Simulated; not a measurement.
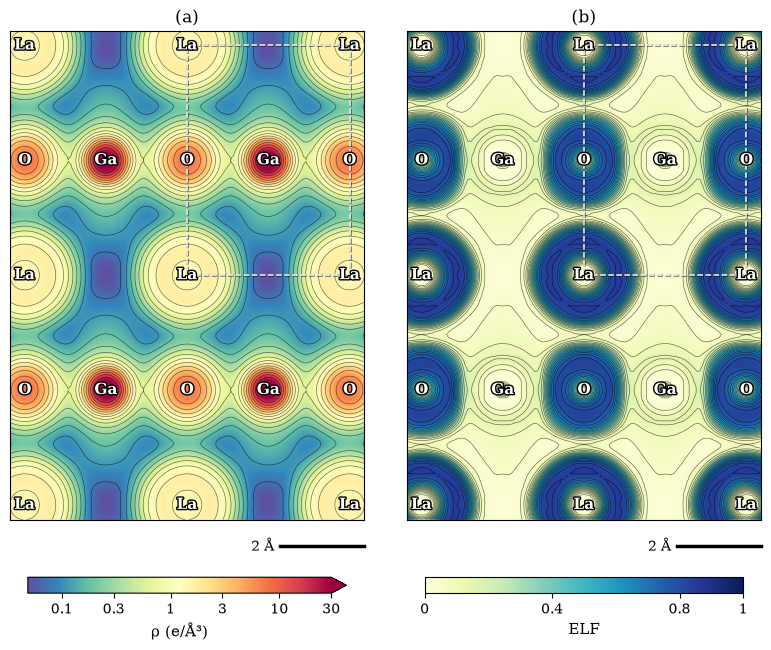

The picture shows: LaGaO$_{3}$. (a) valence pseudo-density; (b) electron localisation function on the (11̄0) plane of the conventional cell.

Space group Pm-3m; a structure from a database of computed crystals, not necessarily the ambient phase.

Level of theory: Kohn-Sham DFT of a periodic cell, r2SCAN, built-in PAW.

Core electrons are frozen (PAW), and the valence fields are smoothed inside the atomic spheres.

Q: What does the map show?

A: The plane passes through La, Ga and O nuclei. Ga–O (1.94 Å): ρ is about 0.68 e/Å³ halfway; the ELF peaks at about 0.80 in the valence shell of O, 0.6 Å from its nucleus, and is about 0.30 at the midpoint. La–O (2.74 Å): ρ is about 0.22 e/Å³ halfway; the ELF is about 0.10 at the midpoint: an ionic contact with no shared pair. Between the atoms the lowest density in this plane is 0.05 e/Å³. The features right at La lie inside the PAW spheres, where the map follows smoothed inner orbitals and isn't to be read closely.

Q: Does the calculation give a band gap?

A: It is gapped, with a Kohn–Sham gap of 3.9 eV on the k-point mesh (the band edges may lie off the mesh, which would make the gap smaller).

Time and hardware: the r2SCAN cell relaxation behind this (5 atoms in its input) took 15 s (wall time) on 2 threads of Arm Neoverse V1, with a peak memory of 0.51 GiB. Command: `dft run input.yaml --threads 2 --pin off --max-ram 5632MiB --backend cpu --events-out ev --progress --plain --runs-dir out`. The host was shared with other jobs. The program was a development build.
